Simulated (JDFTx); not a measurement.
**CsPbBr₃: geometry relaxation (part 1 of 2)**

- system: CsPbBr₃ (Pm-3m, 5 atoms in the cell)
- method: Kohn-Sham DFT of a periodic cell, LDA, PseudoDojo-SR-LDA-0.4.1-standard, no spin polarisation (JDFTx 1.7.0 (patched build))

The structure derives from an entry of the Crystallography Open Database.

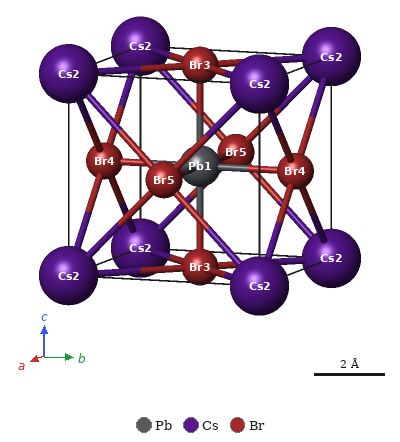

Fig. 1: The structure as given in the input (ball-and-stick view of the cell of the calculation, seen slightly off an axis; atoms are numbered from 1 in the order of the input). An atom can appear more than once, as a periodic image.

### Input file
```
lattice \
   11.0926923516     0.0000000000     0.0000000000 \
    0.0000000000    11.0926923516     0.0000000000 \
    0.0000000000     0.0000000000    11.0926923516
coords-type Cartesian
ion Pb     5.5463461758     5.5463461758     5.5463461758 1
ion Cs     0.0000000000     0.0000000000     0.0000000000 1
ion Br     5.5463461758     5.5463461758     0.0000000000 1
ion Br     5.5463461758     0.0000000000     5.5463461758 1
ion Br     0.0000000000     5.5463461758     5.5463461758 1

ion-species pseudo/Pb.upf
ion-species pseudo/Cs.upf
ion-species pseudo/Br.upf
elec-cutoff 28 224
elec-ex-corr lda-PW
kpoint-folding 5 5 5
elec-smearing Fermi 0.0018374661
elec-n-bands 30
electronic-SCF nIterations 100 energyDiffThreshold 1e-09
electronic-minimize nIterations 30 energyDiffThreshold 1e-7
forces-output-coords Cartesian
lattice-minimize nIterations 40 energyDiffThreshold 1e-6

dump-name run.$VAR
dump End Ecomponents EigStats BandEigs Kpoints Forces Stress ElecDensity Dtot KEdensity
```

Command:
```bash
jdftx -c 2 -i CsPbBr3.in -o CsPbBr3.out
```

### What the program printed
```
*************** JDFTx 1.7.0 (patched build) ***************

Input parsed successfully to the following command list (including defaults):
[... the input with its defaults ...]

---------- Setting up symmetries ----------

Found 48 point-group symmetries of the bravais lattice
Found 48 space-group symmetries with basis
Applied RMS atom displacement 0 bohrs to make symmetries exact.

---------- Initializing the Grid ----------
R =
[      11.0927            0            0  ]
[            0      11.0927            0  ]
[            0            0      11.0927  ]
unit cell volume = 1364.93
G =
[   0.566426          0          0  ]
[          0   0.566426          0  ]
[          0          0   0.566426  ]
Minimum fftbox size, Smin = [  76  76  76  ]
Chosen fftbox size, S = [  80  80  80  ]

---------- Initializing tighter grid for wavefunction operations ----------
R =
[      11.0927            0            0  ]
[            0      11.0927            0  ]
[            0            0      11.0927  ]
unit cell volume = 1364.93
G =
[   0.566426          0          0  ]
[          0   0.566426          0  ]
[          0          0   0.566426  ]
Minimum fftbox size, Smin = [  56  56  56  ]
Chosen fftbox size, S = [  56  56  56  ]

---------- Exchange Correlation functional ----------
Initalized Slater LDA exchange.
Initalized Perdew-Wang LDA correlation.

---------- Setting up pseudopotentials ----------
Width of ionic core gaussian charges (only for fluid interactions / plotting) set to 0

Reading pseudopotential file 'pseudo/Pb.upf':
  'Pb' pseudopotential, 'SLA  PW   NOGX NOGC' functional
  Generated using ONCVPSP code by D. R. Hamann
  14 valence electrons, 3 orbitals, 6 projectors, 1001 radial grid points, with lMax = 2
    5D    l: 2   occupation: 10.0   eigenvalue: -0.782505
    6S    l: 0   occupation:  2.0   eigenvalue: -0.452800
    6P    l: 1   occupation:  2.0   eigenvalue: -0.136146
  Core radius for overlap checks: 2.30 bohrs.

Reading pseudopotential file 'pseudo/Cs.upf':
  'Cs' pseudopotential, 'SLA  PW   NOGX NOGC' functional
  Generated using ONCVPSP code by D. R. Hamann
  9 valence electrons, 3 orbitals, 8 projectors, 1001 radial grid points, with lMax = 3
    5S    l: 0   occupation:  2.0   eigenvalue: -0.988495
    5P    l: 1   occupation:  6.0   eigenvalue: -0.500015
    6S    l: 0   occupation:  1.0   eigenvalue: -0.081769
  WARNING: large normalization error in atomic orbital 2s (integral: 0.969179).
  Core radius for overlap checks: 2.04 bohrs.

Reading pseudopotential file 'pseudo/Br.upf':
  'Br' pseudopotential, 'SLA  PW   NOGX NOGC' functional
  Generated using ONCVPSP code by D. R. Hamann
  7 valence electrons, 2 orbitals, 6 projectors, 1001 radial grid points, with lMax = 2
    4S    l: 0   occupation:  2.0   eigenvalue: -0.746748
    4P    l: 1   occupation:  5.0   eigenvalue: -0.294086
  Core radius for overlap checks: 1.88 bohrs.

Initialized 3 species with 5 total atoms.

Folded 1 k-points by 5x5x5 to 125 k-points.

---------- Setting up k-points, bands, fillings ----------
Reduced to 10 k-points under symmetry.
Computing the number of bands and number of electrons
Calculating initial fillings.
nElectrons:  44.000000   nBands: 30   nStates: 10

----- Setting up reduced wavefunction bases (one per k-point) -----
average nbasis = 9657.064 , ideal nbasis = 9659.218

---------- Setting up ewald sum ----------
Optimum gaussian width for ewald sums = 3.384169 bohr.
Real space sum over 729 unit cells with max indices [  4  4  4  ]
Reciprocal space sum over 2197 terms with max indices [  6  6  6  ]

---------- Allocating electronic variables ----------
Initializing wave functions:  linear combination of atomic orbitals
Note: number of bands (30) exceeds available atomic orbitals (26)
Pb pseudo-atom occupations:   s ( 2 )  p ( 2 )  d ( 10 )
Cs pseudo-atom occupations:   s ( 2 1 )  p ( 6 )
Br pseudo-atom occupations:   s ( 2 )  p ( 5 )
	FillingsUpdate:  mu: +0.169192018  nElectrons: 44.000000
LCAOMinimize: Iter:   0  F: -122.0419369368983098  |grad|_K:  3.099e-03  alpha:  1.000e+00
	FillingsUpdate:  mu: +0.170943075  nElectrons: 44.000000
LCAOMinimize: Iter:   1  F: -122.0710374032818208  |grad|_K:  2.683e-04  alpha:  5.605e-01  linmin: -2.515e-01  cgtest:  7.690e-01
LCAOMinimize: Encountered beta<0, resetting CG.
[... 7 lines of inner loops ...]
	FillingsUpdate:  mu: +0.170568498  nElectrons: 44.000000
LCAOMinimize: Iter:   5  F: -122.0712626843094455  |grad|_K:  2.068e-08  alpha:  7.956e-01  linmin: -5.334e-03  cgtest:  5.075e-02
LCAOMinimize: Encountered beta<0, resetting CG.
LCAOMinimize: Converged (|Delta F|<1.000000e-06 for 2 iters).

--------- Lattice Minimization ---------

-------- Electronic minimization -----------
Will mix electronic density at each iteration.
	FillingsUpdate:  mu: +0.170568498  nElectrons: 44.000000
	FillingsUpdate:  mu: +0.156766246  nElectrons: 44.000000
SCF: Cycle:  0   F: -122.128737415113591   dF: -5.747e-02   |Residual|: 1.087e-01   |deigs|: 9.426e-02
	FillingsUpdate:  mu: +0.153795072  nElectrons: 44.000000
SCF: Cycle:  1   F: -122.147845623557032   dF: -1.911e-02   |Residual|: 3.874e-02   |deigs|: 1.440e-02
	FillingsUpdate:  mu: +0.152747858  nElectrons: 44.000000
SCF: Cycle:  2   F: -122.150172414931745   dF: -2.327e-03   |Residual|: 9.453e-03   |deigs|: 4.914e-03
	FillingsUpdate:  mu: +0.152700224  nElectrons: 44.000000
SCF: Cycle:  3   F: -122.150215714346714   dF: -4.330e-05   |Residual|: 2.498e-03   |deigs|: 9.814e-04
	FillingsUpdate:  mu: +0.152325287  nElectrons: 44.000000
SCF: Cycle:  4   F: -122.150231156442814   dF: -1.544e-05   |Residual|: 1.522e-03   |deigs|: 6.404e-04
	FillingsUpdate:  mu: +0.152120679  nElectrons: 44.000000
SCF: Cycle:  5   F: -122.150236340441168   dF: -5.184e-06   |Residual|: 4.095e-04   |deigs|: 2.681e-04
	FillingsUpdate:  mu: +0.151969844  nElectrons: 44.000000
SCF: Cycle:  6   F: -122.150238734276314   dF: -2.394e-06   |Residual|: 1.924e-04   |deigs|: 1.881e-04
	FillingsUpdate:  mu: +0.151934779  nElectrons: 44.000000
SCF: Cycle:  7   F: -122.150240709565779   dF: -1.975e-06   |Residual|: 1.182e-04   |deigs|: 5.829e-04
	FillingsUpdate:  mu: +0.151920513  nElectrons: 44.000000
SCF: Cycle:  8   F: -122.150241633996615   dF: -9.244e-07   |Residual|: 2.445e-05   |deigs|: 1.113e-04
	FillingsUpdate:  mu: +0.151915216  nElectrons: 44.000000
SCF: Cycle:  9   F: -122.150242635844776   dF: -1.002e-06   |Residual|: 2.592e-05   |deigs|: 6.998e-05
	FillingsUpdate:  mu: +0.151912290  nElectrons: 44.000000
SCF: Cycle: 10   F: -122.150243062878445   dF: -4.270e-07   |Residual|: 5.908e-06   |deigs|: 3.371e-05
	FillingsUpdate:  mu: +0.151912869  nElectrons: 44.000000
SCF: Cycle: 11   F: -122.150243600534367   dF: -5.377e-07   |Residual|: 9.297e-06   |deigs|: 6.204e-05
	FillingsUpdate:  mu: +0.151912590  nElectrons: 44.000000
SCF: Cycle: 12   F: -122.150243791163163   dF: -1.906e-07   |Residual|: 7.777e-06   |deigs|: 2.328e-05
	FillingsUpdate:  mu: +0.151912599  nElectrons: 44.000000
SCF: Cycle: 13   F: -122.150244016534813   dF: -2.254e-07   |Residual|: 1.065e-05   |deigs|: 2.533e-05
	FillingsUpdate:  mu: +0.151912648  nElectrons: 44.000000
SCF: Cycle: 14   F: -122.150244110683829   dF: -9.415e-08   |Residual|: 1.003e-05   |deigs|: 1.197e-05
	FillingsUpdate:  mu: +0.151912521  nElectrons: 44.000000
SCF: Cycle: 15   F: -122.150244220224252   dF: -1.095e-07   |Residual|: 1.226e-05   |deigs|: 1.613e-05
	FillingsUpdate:  mu: +0.151912228  nElectrons: 44.000000
SCF: Cycle: 16   F: -122.150244270737048   dF: -5.051e-08   |Residual|: 1.189e-05   |deigs|: 9.847e-06
	FillingsUpdate:  mu: +0.151912263  nElectrons: 44.000000
SCF: Cycle: 17   F: -122.150244318809982   dF: -4.807e-08   |Residual|: 1.313e-05   |deigs|: 1.199e-05
	FillingsUpdate:  mu: +0.151911985  nElectrons: 44.000000
SCF: Cycle: 18   F: -122.150244344243731   dF: -2.543e-08   |Residual|: 1.226e-05   |deigs|: 8.474e-06
	FillingsUpdate:  mu: +0.151911805  nElectrons: 44.000000
SCF: Cycle: 19   F: -122.150244368814569   dF: -2.457e-08   |Residual|: 1.191e-05   |deigs|: 8.351e-06
	FillingsUpdate:  mu: +0.151911912  nElectrons: 44.000000
SCF: Cycle: 20   F: -122.150244383750461   dF: -1.494e-08   |Residual|: 1.283e-05   |deigs|: 8.243e-06
	FillingsUpdate:  mu: +0.151912278  nElectrons: 44.000000
SCF: Cycle: 21   F: -122.150244397929271   dF: -1.418e-08   |Residual|: 1.454e-05   |deigs|: 8.414e-06
	FillingsUpdate:  mu: +0.151911395  nElectrons: 44.000000
SCF: Cycle: 22   F: -122.150244406113828   dF: -8.185e-09   |Residual|: 1.164e-05   |deigs|: 7.254e-06
	FillingsUpdate:  mu: +0.151911228  nElectrons: 44.000000
SCF: Cycle: 23   F: -122.150244415938474   dF: -9.825e-09   |Residual|: 1.115e-05   |deigs|: 2.540e-05
	FillingsUpdate:  mu: +0.151911347  nElectrons: 44.000000
SCF: Cycle: 24   F: -122.150244420045439   dF: -4.107e-09   |Residual|: 1.144e-05   |deigs|: 1.319e-05
	FillingsUpdate:  mu: +0.151911445  nElectrons: 44.000000
SCF: Cycle: 25   F: -122.150244425306951   dF: -5.262e-09   |Residual|: 1.313e-05   |deigs|: 1.259e-05
	FillingsUpdate:  mu: +0.151908796  nElectrons: 44.000000
SCF: Cycle: 26   F: -122.150244427887074   dF: -2.580e-09   |Residual|: 7.323e-06   |deigs|: 7.638e-06
	FillingsUpdate:  mu: +0.151907418  nElectrons: 44.000000
SCF: Cycle: 27   F: -122.150244429851156   dF: -1.964e-09   |Residual|: 5.880e-06   |deigs|: 4.686e-06
	FillingsUpdate:  mu: +0.151909033  nElectrons: 44.000000
SCF: Cycle: 28   F: -122.150244431455903   dF: -1.605e-09   |Residual|: 8.301e-06   |deigs|: 4.544e-06
	FillingsUpdate:  mu: +0.151909200  nElectrons: 44.000000
SCF: Cycle: 29   F: -122.150244432559774   dF: -1.104e-09   |Residual|: 8.128e-06   |deigs|: 3.488e-06
	FillingsUpdate:  mu: +0.151908422  nElectrons: 44.000000
SCF: Cycle: 30   F: -122.150244434046201   dF: -1.486e-09   |Residual|: 8.672e-06   |deigs|: 8.380e-06
	FillingsUpdate:  mu: +0.151908493  nElectrons: 44.000000
SCF: Cycle: 31   F: -122.150244434605312   dF: -5.591e-10   |Residual|: 9.007e-06   |deigs|: 6.094e-06
	FillingsUpdate:  mu: +0.151907925  nElectrons: 44.000000
SCF: Cycle: 32   F: -122.150244435506963   dF: -9.017e-10   |Residual|: 5.915e-06   |deigs|: 9.679e-06
SCF: Converged (|Delta E|<1.000000e-09 for 2 iters).

Setting wave functions to eigenvectors of Hamiltonian
# Lattice vectors:
R =
[      11.0927            0            0  ]
[            0      11.0927            0  ]
[            0            0      11.0927  ]
unit cell volume = 1364.93

# Strain tensor in Cartesian coordinates:
[            0            0            0  ]
[            0            0            0  ]
[            0            0            0  ]

# Stress tensor in Cartesian coordinates [Eh/a0^3]:
[  4.12465e-05            0            0  ]
[            0  4.12465e-05            0  ]
[            0            0  4.12465e-05  ]

# Ionic positions in cartesian coordinates:
ion Pb   5.546346175800000   5.546346175800000   5.546346175800000 1
ion Cs   0.000000000000000   0.000000000000000   0.000000000000000 1
ion Br   5.546346175800000   5.546346175800000   0.000000000000000 1
ion Br   5.546346175800000   0.000000000000000   5.546346175800000 1
ion Br   0.000000000000000   5.546346175800000   5.546346175800000 1

# Forces in Cartesian coordinates:
force Pb   0.000000000000000   0.000000000000000   0.000000000000000 1
force Cs  -0.000000000000000   0.000000000000000   0.000000000000000 1
force Br   0.000000000000000   0.000000000000000  -0.000000000000000 1
force Br   0.000000000000000   0.000000000000000   0.000000000000000 1
force Br  -0.000000000000000  -0.000000000000000  -0.000000000000000 1

# Energy components:
   Eewald =      -83.5218629308717482
       EH =       33.4677729275113762
     Eloc =      -97.8750551413098435
      Enl =       -4.0050068367350660
      Exc =      -42.1134400121989785
 Exc_core =       19.1237703152073202
       KE =       52.7735772428901626
-------------------------------------
     Etot =     -122.1502444355068064
       TS =        0.0000000000001525
-------------------------------------
        F =     -122.1502444355069628

LatticeMinimize: Iter:   0  F: -122.150244435506963  |grad|_K:  8.791e-03

#--- Lowdin population analysis ---
# oxidation-state Pb +0.468
# oxidation-state Cs +0.757
# oxidation-state Br -0.366 -0.366 -0.366

-------- Electronic minimization -----------
Will mix electronic density at each iteration.
	FillingsUpdate:  mu: +0.151907925  nElectrons: 44.000000
	FillingsUpdate:  mu: +0.152492776  nElectrons: 44.000000
SCF: Cycle:  0   F: -122.150320807363755   dF: -9.691e-07   |Residual|: 1.604e-04   |deigs|: 6.331e-06
	FillingsUpdate:  mu: +0.152495114  nElectrons: 44.000000
SCF: Cycle:  1   F: -122.150320858395460   dF: -5.103e-08   |Residual|: 7.305e-05   |deigs|: 2.144e-05
	FillingsUpdate:  mu: +0.152497484  nElectrons: 44.000000
SCF: Cycle:  2   F: -122.150320868093047   dF: -9.698e-09   |Residual|: 2.298e-05   |deigs|: 1.618e-05
	FillingsUpdate:  mu: +0.152497653  nElectrons: 44.000000
SCF: Cycle:  3   F: -122.150320869146711   dF: -1.054e-09   |Residual|: 1.243e-05   |deigs|: 3.956e-06
	FillingsUpdate:  mu: +0.152499029  nElectrons: 44.000000
SCF: Cycle:  4   F: -122.150320869582288   dF: -4.356e-10   |Residual|: 4.143e-06   |deigs|: 4.350e-06
	FillingsUpdate:  mu: +0.152499214  nElectrons: 44.000000
SCF: Cycle:  5   F: -122.150320869780515   dF: -1.982e-10   |Residual|: 2.634e-06   |deigs|: 3.671e-06
SCF: Converged (|Delta E|<1.000000e-09 for 2 iters).

Setting wave functions to eigenvectors of Hamiltonian
LatticeMinimize: 	Wolfe criterion not satisfied: alpha: 1  (E-E0)/|gdotd0|: -0.989111  gdotd/gdotd0: 0.977685 (taking cubic step)

-------- Electronic minimization -----------
Will mix electronic density at each iteration.
	FillingsUpdate:  mu: +0.152499214  nElectrons: 44.000000
	FillingsUpdate:  mu: +0.153677058  nElectrons: 44.000000
SCF: Cycle:  0   F: -122.150468116506929   dF: -3.901e-06   |Residual|: 3.127e-04   |deigs|: 1.227e-05
	FillingsUpdate:  mu: +0.153683924  nElectrons: 44.000000
SCF: Cycle:  1   F: -122.150468310571327   dF: -1.941e-07   |Residual|: 1.451e-04   |deigs|: 4.143e-05
	FillingsUpdate:  mu: +0.153682197  nElectrons: 44.000000
SCF: Cycle:  2   F: -122.150468348145623   dF: -3.757e-08   |Residual|: 4.663e-05   |deigs|: 3.246e-05
	FillingsUpdate:  mu: +0.153683614  nElectrons: 44.000000
SCF: Cycle:  3   F: -122.150468351764587   dF: -3.619e-09   |Residual|: 2.526e-05   |deigs|: 6.152e-06
	FillingsUpdate:  mu: +0.153685943  nElectrons: 44.000000
SCF: Cycle:  4   F: -122.150468352967309   dF: -1.203e-09   |Residual|: 7.181e-06   |deigs|: 6.043e-06
	FillingsUpdate:  mu: +0.153686599  nElectrons: 44.000000
SCF: Cycle:  5   F: -122.150468353360523   dF: -3.932e-10   |Residual|: 5.164e-06   |deigs|: 4.078e-06
	FillingsUpdate:  mu: +0.153687931  nElectrons: 44.000000
SCF: Cycle:  6   F: -122.150468353659406   dF: -2.989e-10   |Residual|: 3.572e-06   |deigs|: 2.593e-05
SCF: Converged (|Delta E|<1.000000e-09 for 2 iters).

Setting wave functions to eigenvectors of Hamiltonian
LatticeMinimize: 	Wolfe criterion not satisfied: alpha: 3  (E-E0)/|gdotd0|: -2.89765  gdotd/gdotd0: 0.930862 (taking cubic step)

-------- Electronic minimization -----------
Will mix electronic density at each iteration.
	FillingsUpdate:  mu: +0.153687931  nElectrons: 44.000000
	FillingsUpdate:  mu: +0.156051412  nElectrons: 44.000000
SCF: Cycle:  0   F: -122.150740843342959   dF: -1.600e-05   |Residual|: 6.568e-04   |deigs|: 5.577e-05
	FillingsUpdate:  mu: +0.156050551  nElectrons: 44.000000
SCF: Cycle:  1   F: -122.150741420280639   dF: -5.769e-07   |Residual|: 2.933e-04   |deigs|: 8.707e-05
	FillingsUpdate:  mu: +0.156057643  nElectrons: 44.000000
SCF: Cycle:  2   F: -122.150741551274791   dF: -1.310e-07   |Residual|: 9.663e-05   |deigs|: 6.345e-05
	FillingsUpdate:  mu: +0.156058050  nElectrons: 44.000000
SCF: Cycle:  3   F: -122.150741562683720   dF: -1.141e-08   |Residual|: 4.360e-05   |deigs|: 1.567e-05
	FillingsUpdate:  mu: +0.156063004  nElectrons: 44.000000
SCF: Cycle:  4   F: -122.150741566359414   dF: -3.676e-09   |Residual|: 1.375e-05   |deigs|: 1.090e-05
	FillingsUpdate:  mu: +0.156064038  nElectrons: 44.000000
SCF: Cycle:  5   F: -122.150741567316189   dF: -9.568e-10   |Residual|: 1.009e-05   |deigs|: 6.426e-06
	FillingsUpdate:  mu: +0.156067454  nElectrons: 44.000000
SCF: Cycle:  6   F: -122.150741568271783   dF: -9.556e-10   |Residual|: 5.506e-06   |deigs|: 3.167e-05
SCF: Converged (|Delta E|<1.000000e-09 for 2 iters).

Setting wave functions to eigenvectors of Hamiltonian
# Lattice vectors:
R =
[      11.0572            0            0  ]
[            0      11.0572            0  ]
[            0            0      11.0572  ]
unit cell volume = 1351.87

# Strain tensor in Cartesian coordinates:
[  -0.00319981            0            0  ]
[            0  -0.00319981            0  ]
[            0            0  -0.00319981  ]

# Stress tensor in Cartesian coordinates [Eh/a0^3]:
[  3.48212e-05            0            0  ]
[            0  3.48212e-05            0  ]
[            0            0  3.48212e-05  ]

# Ionic positions in cartesian coordinates:
ion Pb   5.528598910771668   5.528598910771668   5.528598910771668 1
ion Cs   0.000000000000000   0.000000000000000   0.000000000000000 1
ion Br   5.528598910771668   5.528598910771668   0.000000000000000 1
ion Br   5.528598910771668   0.000000000000000   5.528598910771668 1
ion Br   0.000000000000000   5.528598910771668   5.528598910771668 1

# Forces in Cartesian coordinates:
force Pb   0.000000000000000   0.000000000000000  -0.000000000000000 1
force Cs  -0.000000000000000   0.000000000000000  -0.000000000000000 1
force Br   0.000000000000000  -0.000000000000000  -0.000000000000000 1
force Br  -0.000000000000000   0.000000000000000   0.000000000000000 1
force Br  -0.000000000000000  -0.000000000000000   0.000000000000000 1

# Energy components:
   Eewald =      -83.7899750983522438
       EH =       33.3327904542717732
     Eloc =      -97.4807854469852373
      Enl =       -4.0006339966684372
      Exc =      -42.1209557823314356
 Exc_core =       19.1237704007319671
       KE =       52.7850479010620148
-------------------------------------
     Etot =     -122.1507415682716129
       TS =        0.0000000000001740
-------------------------------------
        F =     -122.1507415682717834
```
